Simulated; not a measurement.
**Geometry relaxation of ZrSe₂ (part 1 of 2)**

ZrSe₂ (P-3m1, 3 atoms in the cell), computed with DFT PBEsol+D3(BJ), scalar-relativistic, plane waves, PAW, PAW set soft_1, no spin polarisation.

The structure derives from an entry of the Crystallography Open Database.

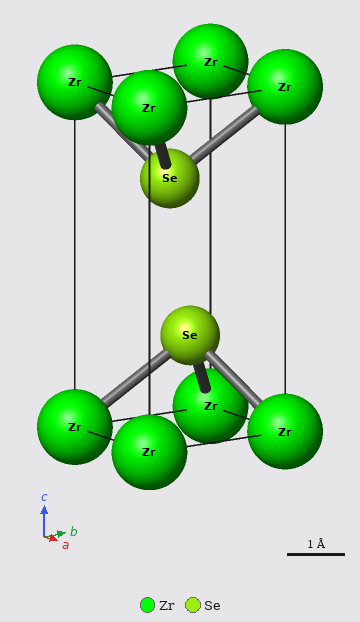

Fig. 1: The starting structure (ball-and-stick view of the cell of the calculation, seen slightly off an axis). An atom can appear more than once, as a periodic image. Near neighbours in the periodic cell (some may lie outside the picture): Zr has 6 Se at 2.68 Å; Se has 3 Zr at 2.68 Å.

## Input
```yaml
crystal:
  lattice:
    - [3.7979980586, 0.0, 0.0]
    - [-1.8989990293, 3.2891628022, 0.0]
    - [0.0, 0.0, 6.192]
  atoms:
    - { symbol: Zr, position: [0.0, 0.0, 0.0] }
    - { symbol: Se, position: [0.3333333333, 0.6666666667, 0.25] }
    - { symbol: Se, position: [0.6666666667, 0.3333333333, 0.75] }
basis:
  ecutwfc: 420
kpoints:
  mp_grid: { grid: [12, 12, 6] }
hamiltonian:
  xc: pbesol
  pseudopotentials: { kind: paw, paw: { folder: soft_1 } }
  dispersion: d3bj
scf:
  occupations: { method: gaussian, width: 0.02 }
output:
  forces: true
  stress: true
  eigenvalues: true
relax:
  adjacent_minimum: "off"
  f_tol: 0.005
  max_steps: 80
  cell: { stress_tol: 0.05 }
```

Run on 2 threads of Arm Neoverse N1, 98 GiB of memory available, shared host.

Launched with:
```bash
dft run input.yaml --threads 2 --pin off --max-ram 4096MiB --backend cpu --events-out ev --progress --plain --runs-dir out
```

## Log
```
Warning: [file] the record states the generating functional pbe (its physics header spells it `PBE`), which answers neither for hamiltonian.xc's functional nor for the pbesol family's — results may be inconsistent (PPs are generated against a specific XC)
Warning: [file] the record states the generating functional pbe (its physics header spells it `PBE`), which answers neither for hamiltonian.xc's functional nor for the pbesol family's — results may be inconsistent (PPs are generated against a specific XC)
Engine: dft, aarch64-unknown-linux-gnu
Pseudopotentials: kind: paw
Pseudopotential: Zr, paw, valence charge 12, recommended cutoff 420 eV (normal), [file]
Pseudopotential: Se, paw, valence charge 16, recommended cutoff 420 eV (normal), [file]
Functional definition: PBEsol
  exchange = pbesol_x
  correlation = pbesol_c
Crystal: 3 atoms, lattice volume = 77.352 Å³
Basis set: ecut = 420 eV, 1521 PW (Γ), exchange–correlation on 54×54×90 points (8 copies of the dense FFT grid, shifted against one another)
Bands: 27, of which v1, the nominal top of the filled ones, is band 22 counted from 1 (21 counted from 0)
Symmetry: 12 space group operations
Space group: P-3m1 (ITA 164), of the structure as read, at distance tolerance 4.3e-5 Å
k-points: 100 of 864
Non-local potential: Zr, projectors of the file, l = 0: 3, l = 1: 2, l = 2: 2, l = 3: 1
Non-local potential: Se, projectors of the file, l = 0: 2, l = 1: 2, l = 2: 3, l = 3: 1
PAW form: soft (Blöchl's): semilocal exchange-correlation on the pseudo side does not see the compensation charge
PAW frozen core: Zr, regenerated for the run's functional, and the local potential with it (the file was generated under x = pbe(κ = 0.804, μ = 0.2195149727645171), c = pbe(β = 0.06672455060314922))
PAW frozen core: Se, regenerated for the run's functional, and the local potential with it (the file was generated under x = pbe(κ = 0.804, μ = 0.2195149727645171), c = pbe(β = 0.06672455060314922))
PAW one-centre angular grid: Zr, 590 points (default); XC on 64 Gauss nodes
PAW one-centre angular grid: Se, 590 points (default); XC on 64 Gauss nodes
Initial density: superposition of atomic densities (chi_scale 0.1, normalization cell, long waves kept (reshape's long-wave potential 0.07 eV rms))
Initial wavefunctions: pseudopotential atomic-orbital guess
Functional: x = pbesol(κ = 0.804, μ = 0.12345679012345678), c = pbesol(β = 0.046)
SCF iter   1: F=—  HF=-14985.142954 eV  |F-HF|=—  |Δ(HF+E_count)|=         —  Δρ=8.12e-2  dr2=2.00e1  ethr=3.10e-3  ⟨swp⟩=6.6  Hψ=11660  notcnv=0
preconditioner: auto → LDOS  [insulator: Δε(μ)=0.033 eV  Ē_g=7.020 eV  σ=0.020 eV  W_gap=0.73  n_scr=22 (ndim 8)  ℏωp=16.9 eV  f_vac=0.026  D(μ)=1.91/eV (n_scr^D=10)  ε∞_Penn≈6.8  β→1.0]
SCF iter   2: F=—  HF=-14983.022004 eV  |F-HF|=—  |Δ(HF+E_count)|=    2.12e0  Δρ=4.41e-2  dr2=4.01e0  ethr=3.10e-3  ⟨swp⟩=4.0  Hψ=6778  notcnv=0  defer=80
preconditioner: auto → Resta (q_TF=auto, 2.483 Å⁻¹)  ε∞=5.0  [insulator: Δε(μ)=0.737 eV  Ē_g=8.415 eV  σ=0.020 eV  W_gap=1.00  n_scr=22 (ndim 8)  ℏωp=16.9 eV  f_vac=0.060  D(μ)=0.00/eV (n_scr^D=0)  ε∞_Penn≈5.0  β→0.5]
SCF iter   3: F=—  HF=-14982.208220 eV  |F-HF|=—  |Δ(HF+E_count)|=   8.14e-1  Δρ=1.20e-2  dr2=1.79e-1  ethr=3.10e-3  ⟨swp⟩=3.0  Hψ=4388  notcnv=0  defer=96
SCF iter   4: F=—  HF=-14982.181324 eV  |F-HF|=—  |Δ(HF+E_count)|=   2.69e-2  Δρ=3.40e-3  dr2=1.41e-2  ethr=4.06e-4  ⟨swp⟩=2.2  Hψ=3692  notcnv=0  defer=98
SCF iter   5: F=—  HF=-14982.180428 eV  |F-HF|=—  |Δ(HF+E_count)|=   8.96e-4  Δρ=8.60e-4  dr2=1.51e-3  ethr=3.21e-5  ⟨swp⟩=2.0  Hψ=3812  notcnv=0  defer=99
SCF iter   6: F=—  HF=-14982.180474 eV  |F-HF|=—  |Δ(HF+E_count)|=   4.62e-5  Δρ=2.08e-4  dr2=7.23e-5  ethr=3.44e-6  ⟨swp⟩=2.0  Hψ=3184  notcnv=0  defer=99
SCF iter   7: F=—  HF=-14982.180497 eV  |F-HF|=—  |Δ(HF+E_count)|=   2.28e-5  Δρ=5.20e-5  dr2=3.01e-6  ethr=1.64e-7  ⟨swp⟩=2.0  Hψ=4778  notcnv=0  defer=99
SCF iter   8: F=—  HF=-14982.180498 eV  |F-HF|=—  |Δ(HF+E_count)|=   5.05e-7  Δρ=3.52e-5  dr2=2.16e-6  ethr=6.85e-9  ⟨swp⟩=2.0  Hψ=4702  notcnv=0  defer=99
SCF iter   9: F=—  HF=-14982.180498 eV  |F-HF|=—  |Δ(HF+E_count)|=   1.58e-7  Δρ=1.15e-5  dr2=1.97e-7  ethr=4.91e-9  ⟨swp⟩=2.2  Hψ=3597  notcnv=0  defer=99
SCF iter  10: F=-14982.180498 eV  HF=-14982.180498 eV  |F-HF|=1.75e-9  |Δ(HF+E_count)|=   1.18e-7  Δρ=2.35e-6  dr2=7.28e-9  ethr=2.27e-10  ⟨swp⟩=11.1  Hψ=11010  notcnv=0
SCF 1 converged in 10 iterations: F = -14982.180498 eV  dr2 = 7.28e-9
  greatest PAW one-centre occupation: 1.000 electrons in one spin orbital (limit 2), on the Se atom at site 2 (counted from 0), in its partial waves of l = 2
relax step   1: F+E_penalty+E_count = -14982.18049786 eV  Δ(F+E_penalty+E_count) = +0.000e0 eV  max|allowed force component| = 1.025e-1 eV/Å  Δτ_max = 0.0000 Å  P = -3.518 GPa  Ω = 77.352 Å³  (10 SCF iters, dr2 threshold 1.00e-7 eV, accepted)
Crystal: 3 atoms, lattice volume = 67.894 Å³
Basis set: ecut = 420 eV, 1305 PW (Γ), exchange–correlation on 54×54×90 points (8 copies of the dense FFT grid, shifted against one another)
Initial density: handed on by an earlier stage of this run
Initial wavefunctions: those handed on with the density
SCF iter   1: F=—  HF=-14982.543541 eV  |F-HF|=—  |Δ(HF+E_count)|=         —  Δρ=2.37e-2  dr2=1.46e0  ethr=3.10e-3  ⟨swp⟩=5.1  Hψ=10419  notcnv=0
preconditioner: auto → Resta (q_TF=auto, 2.538 Å⁻¹)  ε∞=6.1  [insulator: Δε(μ)=0.052 eV  Ē_g=8.007 eV  σ=0.020 eV  W_gap=0.68  n_scr=22 (ndim 8)  ℏωp=18.0 eV  f_vac=0.012  D(μ)=0.39/eV (n_scr^D=0)  ε∞_Penn≈6.1]
SCF iter   2: F=—  HF=-14982.309780 eV  |F-HF|=—  |Δ(HF+E_count)|=   2.34e-1  Δρ=8.00e-3  dr2=5.20e-2  ethr=3.10e-3  ⟨swp⟩=2.1  Hψ=3937  notcnv=0  defer=98
preconditioner: auto → LDOS  [metal: Δε(μ)=0.021 eV  Ē_g=8.320 eV  σ=0.020 eV  W_gap=0.47  n_scr=22 (ndim 8)  ℏωp=18.0 eV  f_vac=0.011  D(μ)=0.55/eV (n_scr^D=2)  β→1.0]
SCF iter   3: F=—  HF=-14982.299037 eV  |F-HF|=—  |Δ(HF+E_count)|=   1.07e-2  Δρ=4.31e-3  dr2=1.64e-2  ethr=1.18e-4  ⟨swp⟩=3.0  Hψ=5571  notcnv=0  defer=98
SCF iter   4: F=—  HF=-14982.293650 eV  |F-HF|=—  |Δ(HF+E_count)|=   5.39e-3  Δρ=1.13e-3  dr2=6.08e-4  ethr=3.72e-5  ⟨swp⟩=3.0  Hψ=5080  notcnv=0  defer=98
SCF iter   5: F=—  HF=-14982.293794 eV  |F-HF|=—  |Δ(HF+E_count)|=   1.43e-4  Δρ=2.16e-4  dr2=2.88e-5  ethr=1.38e-6  ⟨swp⟩=2.0  Hψ=3709  notcnv=0  defer=98
SCF iter   6: F=—  HF=-14982.293779 eV  |F-HF|=—  |Δ(HF+E_count)|=   1.44e-5  Δρ=4.11e-5  dr2=1.21e-6  ethr=6.55e-8  ⟨swp⟩=2.0  Hψ=4797  notcnv=0  defer=98
SCF iter   7: F=-14982.293779 eV  HF=-14982.293779 eV  |F-HF|=1.07e-8  |Δ(HF+E_count)|=   6.14e-7  Δρ=9.24e-6  dr2=4.15e-8  ethr=6.82e-10  ⟨swp⟩=9.8  Hψ=14021  notcnv=0
SCF 2 converged in 7 iterations: F = -14982.293779 eV  dr2 = 4.15e-8
relax step   2: F+E_penalty+E_count = -14982.29377861 eV  Δ(F+E_penalty+E_count) = -1.133e-1 eV  max|allowed force component| = 1.206e-1 eV/Å  Δτ_max = 0.1514 Å  P = -0.119 GPa  Ω = 67.894 Å³  energy of the carried Pulay correction = +5.803e-4 eV  (7 SCF iters, dr2 threshold 3.00e-7 eV, accepted)
Crystal: 3 atoms, lattice volume = 67.424 Å³
Basis set: ecut = 420 eV, 1315 PW (Γ), exchange–correlation on 54×54×90 points (8 copies of the dense FFT grid, shifted against one another)
iter 1 solved again at ethr=9.67e-6 eV; its pass at ethr=3.10e-3 eV (dr2=4.25e-3 eV) is discarded
SCF iter   1: F=—  HF=-14982.314435 eV  |F-HF|=—  |Δ(HF+E_count)|=         —  Δρ=2.79e-3  dr2=4.20e-3  ethr=9.67e-6  ⟨swp⟩=2.0  Hψ=16435  notcnv=0
preconditioner: auto → Resta (q_TF=auto, 2.541 Å⁻¹)  ε∞=5.8  [insulator: Δε(μ)=0.044 eV  Ē_g=8.282 eV  σ=0.020 eV  W_gap=0.88  n_scr=22 (ndim 8)  ℏωp=18.1 eV  f_vac=0.012  D(μ)=0.24/eV (n_scr^D=0)  ε∞_Penn≈5.8]
SCF iter   2: F=—  HF=-14982.313677 eV  |F-HF|=—  |Δ(HF+E_count)|=   7.58e-4  Δρ=1.32e-3  dr2=6.17e-4  ethr=9.55e-6  ⟨swp⟩=2.3  Hψ=3572  notcnv=0
SCF iter   3: F=—  HF=-14982.313636 eV  |F-HF|=—  |Δ(HF+E_count)|=   4.11e-5  Δρ=3.97e-4  dr2=8.33e-5  ethr=1.40e-6  ⟨swp⟩=2.0  Hψ=5276  notcnv=0
SCF iter   4: F=—  HF=-14982.313654 eV  |F-HF|=—  |Δ(HF+E_count)|=   1.83e-5  Δρ=1.59e-4  dr2=8.62e-6  ethr=1.89e-7  ⟨swp⟩=2.0  Hψ=4802  notcnv=0
SCF iter   5: F=—  HF=-14982.313659 eV  |F-HF|=—  |Δ(HF+E_count)|=   5.10e-6  Δρ=2.72e-5  dr2=5.60e-7  ethr=1.96e-8  ⟨swp⟩=2.0  Hψ=4753  notcnv=0
SCF iter   6: F=-14982.313659 eV  HF=-14982.313659 eV  |F-HF|=4.88e-8  |Δ(HF+E_count)|=   1.50e-7  Δρ=1.09e-5  dr2=8.92e-8  ethr=6.82e-10  ⟨swp⟩=5.0  Hψ=11524  notcnv=0
SCF 3 converged in 6 iterations: F = -14982.313659 eV  dr2 = 8.92e-8
relax step   3: F+E_penalty+E_count = -14982.31365902 eV  Δ(F+E_penalty+E_count) = -1.988e-2 eV  max|allowed force component| = 9.016e-2 eV/Å  Δτ_max = 0.0176 Å  P = -0.098 GPa  Ω = 67.424 Å³  energy of the carried Pulay correction = +6.111e-4 eV  (6 SCF iters, dr2 threshold 3.00e-7 eV, accepted)
Crystal: 3 atoms, lattice volume = 68.130 Å³
Basis set: ecut = 420 eV, 1327 PW (Γ), exchange–correlation on 54×54×90 points (8 copies of the dense FFT grid, shifted against one another)
iter 1 solved again at ethr=2.68e-5 eV; its pass at ethr=3.10e-3 eV (dr2=1.18e-2 eV) is discarded
SCF iter   1: F=—  HF=-14982.316116 eV  |F-HF|=—  |Δ(HF+E_count)|=         —  Δρ=2.74e-3  dr2=1.16e-2  ethr=2.68e-5  ⟨swp⟩=2.1  Hψ=12497  notcnv=0
preconditioner: auto → LDOS  [metal: Δε(μ)=0.011 eV  Ē_g=8.278 eV  σ=0.020 eV  W_gap=0.27  n_scr=22 (ndim 8)  ℏωp=18.0 eV  f_vac=0.016  D(μ)=0.55/eV (n_scr^D=2)  β→1.0]
SCF iter   2: F=—  HF=-14982.320527 eV  |F-HF|=—  |Δ(HF+E_count)|=   4.41e-3  Δρ=3.61e-3  dr2=3.63e-2  ethr=2.64e-5  ⟨swp⟩=3.0  Hψ=5691  notcnv=0  recentre
preconditioner: auto → Resta (q_TF=auto, 2.537 Å⁻¹)  ε∞=5.8  [insulator: Δε(μ)=0.031 eV  Ē_g=8.215 eV  σ=0.020 eV  W_gap=0.73  n_scr=22 (ndim 8)  ℏωp=18.0 eV  f_vac=0.014  D(μ)=0.43/eV (n_scr^D=0)  ε∞_Penn≈5.8  β→0.5]
SCF iter   3: F=—  HF=-14982.313689 eV  |F-HF|=—  |Δ(HF+E_count)|=   6.84e-3  Δρ=6.09e-4  dr2=1.22e-4  ethr=2.64e-5  ⟨swp⟩=3.6  Hψ=4918  notcnv=0
SCF iter   4: F=—  HF=-14982.313696 eV  |F-HF|=—  |Δ(HF+E_count)|=   7.44e-6  Δρ=1.35e-4  dr2=7.14e-6  ethr=2.77e-7  ⟨swp⟩=2.0  Hψ=5286  notcnv=0
SCF iter   5: F=—  HF=-14982.313697 eV  |F-HF|=—  |Δ(HF+E_count)|=   7.38e-7  Δρ=3.10e-5  dr2=8.17e-7  ethr=1.62e-8  ⟨swp⟩=2.0  Hψ=4798  notcnv=0
SCF iter   6: F=-14982.313696 eV  HF=-14982.313696 eV  |F-HF|=7.76e-8  |Δ(HF+E_count)|=   6.71e-7  Δρ=1.65e-5  dr2=2.77e-7  ethr=6.82e-10  ⟨swp⟩=5.2  Hψ=11407  notcnv=0
SCF 4 converged in 6 iterations: F = -14982.313696 eV  dr2 = 2.77e-7
relax step   4: F+E_penalty+E_count = -14982.31369609 eV  Δ(F+E_penalty+E_count) = -3.707e-5 eV  max|allowed force component| = 9.178e-2 eV/Å  Δτ_max = 0.0261 Å  P = +0.181 GPa  Ω = 68.130 Å³  energy of the carried Pulay correction = +5.649e-4 eV  (6 SCF iters, dr2 threshold 3.00e-7 eV, accepted)
Crystal: 3 atoms, lattice volume = 67.812 Å³
iter 1 solved again at ethr=4.89e-6 eV; its pass at ethr=3.10e-3 eV (dr2=2.15e-3 eV) is discarded
SCF iter   1: F=—  HF=-14982.315137 eV  |F-HF|=—  |Δ(HF+E_count)|=         —  Δρ=1.29e-3  dr2=2.20e-3  ethr=4.89e-6  ⟨swp⟩=2.0  Hψ=12446  notcnv=0
preconditioner: auto → Resta (q_TF=auto, 2.539 Å⁻¹)  ε∞=5.8  [insulator: Δε(μ)=0.037 eV  Ē_g=8.249 eV  σ=0.020 eV  W_gap=0.81  n_scr=22 (ndim 8)  ℏωp=18.0 eV  f_vac=0.014  D(μ)=0.33/eV (n_scr^D=0)  ε∞_Penn≈5.8]
SCF iter   2: F=—  HF=-14982.314697 eV  |F-HF|=—  |Δ(HF+E_count)|=   4.40e-4  Δρ=5.12e-4  dr2=1.64e-4  ethr=4.89e-6  ⟨swp⟩=2.0  Hψ=3630  notcnv=0
SCF iter   3: F=—  HF=-14982.314657 eV  |F-HF|=—  |Δ(HF+E_count)|=   4.01e-5  Δρ=1.67e-4  dr2=1.99e-5  ethr=3.74e-7  ⟨swp⟩=2.0  Hψ=5028  notcnv=0
SCF iter   4: F=—  HF=-14982.314661 eV  |F-HF|=—  |Δ(HF+E_count)|=   4.36e-6  Δρ=9.20e-5  dr2=3.90e-6  ethr=4.53e-8  ⟨swp⟩=2.0  Hψ=4802  notcnv=0
SCF iter   5: F=—  HF=-14982.314662 eV  |F-HF|=—  |Δ(HF+E_count)|=   1.38e-6  Δρ=2.06e-5  dr2=3.27e-7  ethr=8.87e-9  ⟨swp⟩=2.0  Hψ=4797  notcnv=0
SCF iter   6: F=-14982.314662 eV  HF=-14982.314662 eV  |F-HF|=2.61e-8  |Δ(HF+E_count)|=   1.59e-7  Δρ=8.88e-6  dr2=5.71e-8  ethr=6.82e-10  ⟨swp⟩=4.1  Hψ=9768  notcnv=0
SCF 5 converged in 6 iterations: F = -14982.314662 eV  dr2 = 5.71e-8
relax step   5: F+E_penalty+E_count = -14982.31466224 eV  Δ(F+E_penalty+E_count) = -9.661e-4 eV  max|allowed force component| = 1.099e-3 eV/Å  Δτ_max = 0.0130 Å  P = -0.004 GPa  Ω = 67.812 Å³  energy of the carried Pulay correction = +5.856e-4 eV  (6 SCF iters, dr2 threshold 3.00e-7 eV, accepted)
Basis set: ecut = 420 eV, 1327 PW (Γ), exchange–correlation on 50×50×80 points (8 copies of the dense FFT grid, shifted against one another)
Initial wavefunctions: pseudopotential atomic-orbital guess (no wavefunctions were taken with the density)
iter 1 solved again at ethr=8.46e-8 eV; its pass at ethr=3.10e-3 eV (dr2=3.72e-5 eV) is discarded
```
